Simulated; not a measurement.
## Electronic structure of SnSe in real space

```
Sn Se
1.0
     0.00000   -2.98877   -2.98877
     0.00000    2.98877   -2.98877
     5.97754    0.00000    0.00000
Sn Se
2 2
Direct
  0.52782 0.47218 0.50000
  0.02782 0.97218 0.00000
  0.45818 0.54182 0.00000
  0.95818 0.04182 0.50000
```

Space group I4mm; not relaxed (largest force 1.1 eV/Å); computed pressure about 3 GPa in this cell.

Theory: DFT PBE+D3(BJ), scalar-relativistic, plane waves, PAW.

The density is the valence pseudo-density of a PAW calculation; it isn't the true density close to the nuclei.

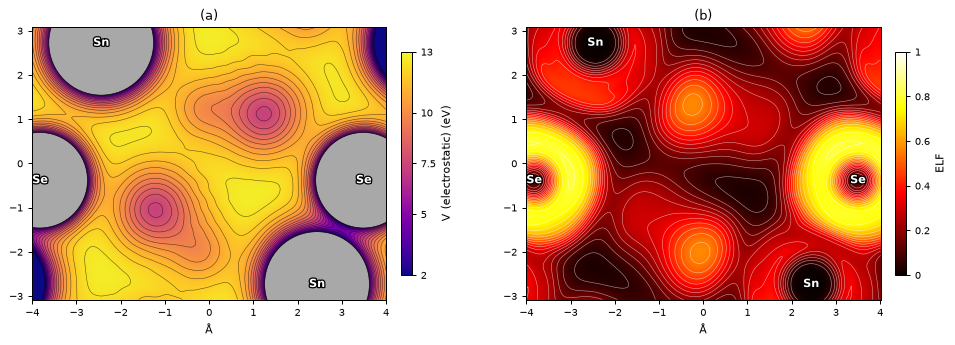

Figure 1. (a) electrostatic potential energy of an electron; (b) electron localisation function on the (111) plane of the calculation cell. Grey discs cover the atomic cores in the potential map.

Read the bonding off the picture.

Answer. The plane passes through Sn and Se nuclei.
Sn–Se (2.57 Å): the ELF is about 0.55 at the midpoint.
Outside the cores the potential energy rises away from the atoms and is highest about 2.1 Å from the nearest atoms; its zero is arbitrary.

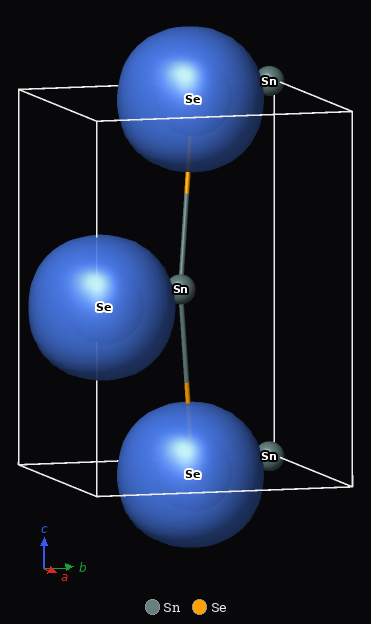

Figure 2. Isosurface of the electron localisation function at 0.7 (blue), seen slightly off an axis. Only the valence region is drawn (cores and ρ < 0.01 e/Å³ removed). Sticks mark near contacts.

Where are the electrons localised?

Answer. At this value the surface marks out two regions wrapped around Se (the valence shell of each), counted in one cell of 4 atoms. Any copies at cell faces, edges or corners count once.

Does the calculation give a band gap?

Answer. It is gapped, with a Kohn–Sham gap of 0.83 eV at the computed k-points, an upper bound to the gap of this method.

The PBE+D3(BJ) single point behind this (4 atoms in its input) needed 27 s of wall time on 2 threads of AMD EPYC (Zen 3), with a peak memory of 0.53 GiB. Launch command: `dft run input.yaml --threads 2 --pin off --max-ram 5120MiB --backend cpu --events-out ev --progress --plain --runs-dir out`. The host was shared, and the program was a development build.
